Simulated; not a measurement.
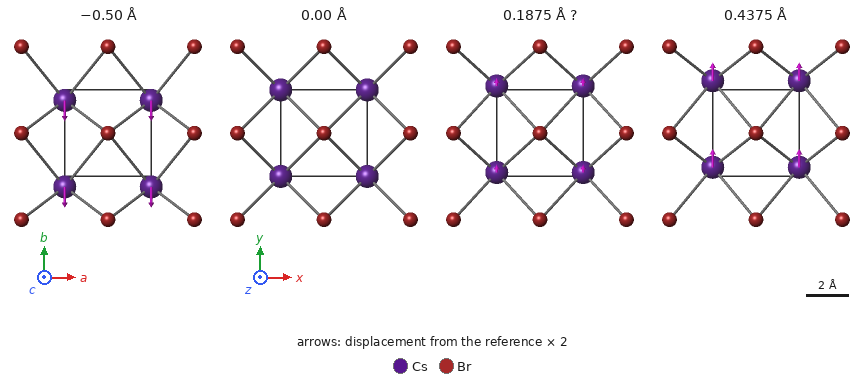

A scan of crystalline CsBr (Pm-3m): the whole Cs sublattice is shifted rigidly, along Cartesian [0 1 0], all else fixed. Style: ball-and-stick. Shown: the cell of the calculation, along the c axis. Purple arrows: displacements from the reference.

Level of theory: DFT LDA, scalar-relativistic, plane waves, PAW. Set-up: plane-wave cutoff 420 eV; k-point mesh 6 × 6 × 6; occupations gaussian; smearing width 0.05 eV; no spin polarisation. Energies (free energies at the smearing named) are counted from the relaxed crystal.

```json
{"displacement (Å)": "−0.5000", "energy change (meV/cell)": "157.6"}
{"displacement (Å)": "−0.2500", "energy change (meV/cell)": "38.6"}
{"displacement (Å)": "0.0000", "energy change (meV/cell)": "0.0"}
{"displacement (Å)": "0.0625", "energy change (meV/cell)": "2.4"}
{"displacement (Å)": "0.1250", "energy change (meV/cell)": "9.6"}
{"displacement (Å)": "0.1875", "energy change (meV/cell)": "?"}
{"displacement (Å)": "0.3125", "energy change (meV/cell)": "60.6"}
{"displacement (Å)": "0.3750", "energy change (meV/cell)": "87.7"}
{"displacement (Å)": "0.4375", "energy change (meV/cell)": "120.0"}
```

Q: Estimate the missing energy from the other rows, and compare with the calculation.

A: A straight line between the two neighbours gives 26.6 meV/cell. A cubic through the four nearest rows (0.0625, 0.1250, 0.3125, 0.3750) gives, with Lagrange weights, (−0.3000)(2.4) + (1.0000)(9.6) + (0.5000)(60.6) + (−0.2000)(87.7) = 21.6 meV/cell. The calculation gives 21.6 meV/cell, so the cubic is right to the digits shown and the straight line 5.0 meV/cell too high, as the curve bends upwards here.

The whole profile:

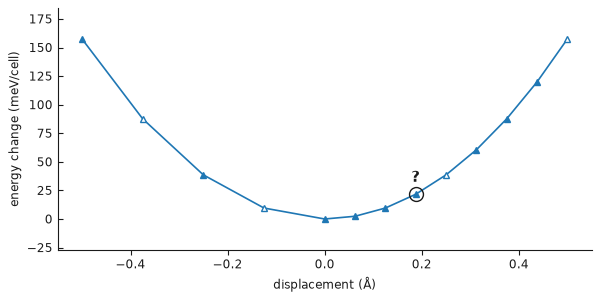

Timing: 9 of the runs behind this (LDA single point; inputs of 2 atoms) took 2.4 to 5.3 s of wall time each (median 5.1 s), on one thread (processor not recorded). The program was a development build.
